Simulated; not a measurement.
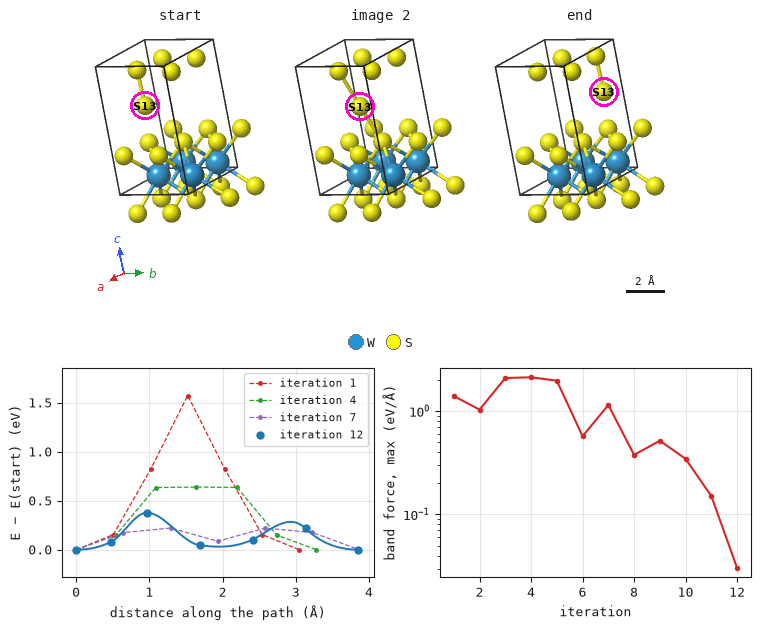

NEB run on a defect cell of composition W₄S₉ (13 atoms in the cell). Images are numbered from 0 (start) to 6 (end). The plot follows the band through its iterations. A ball-and-stick model of the reduced simulation cell (origin moved), seen slightly off an axis. The moving atom is ringed, with any periodic copies. Lengths and directions refer to the drawn axes. Bonds to atoms that aren't drawn are left out.

Computed with DFT PBE, scalar-relativistic, plane waves, PAW. Settings: plane-wave cutoff 420 eV; k-point mesh 3 × 3 × 3; Gaussian smearing 0.02 eV; 5 movable images; climbing image.

How did the profile develop, and is the result final?

Answer. The run is converged, with reservations. The band converged in 12 iterations. The largest component of the band force went from 1.4 to 0.03 eV/Å. The climbing image converged on the top of the path. Its curvatures weren't checked. The first iteration put the highest image at 1.57 eV. The barrier is about 0.38 eV in both directions, with image 2 at the top; the ends have the same energy. The profile has 2 maxima (images 2, 5) with a dip at image 3 (+0.05 eV), so the process runs in steps.

Limits of the set-up: the periodic images lie only 6.4 Å apart, so the values are limited by the cell's size.

Cost: 11 min on 4 threads of Arm Neoverse V1, with other jobs on the host, peak memory 1.7 GiB.
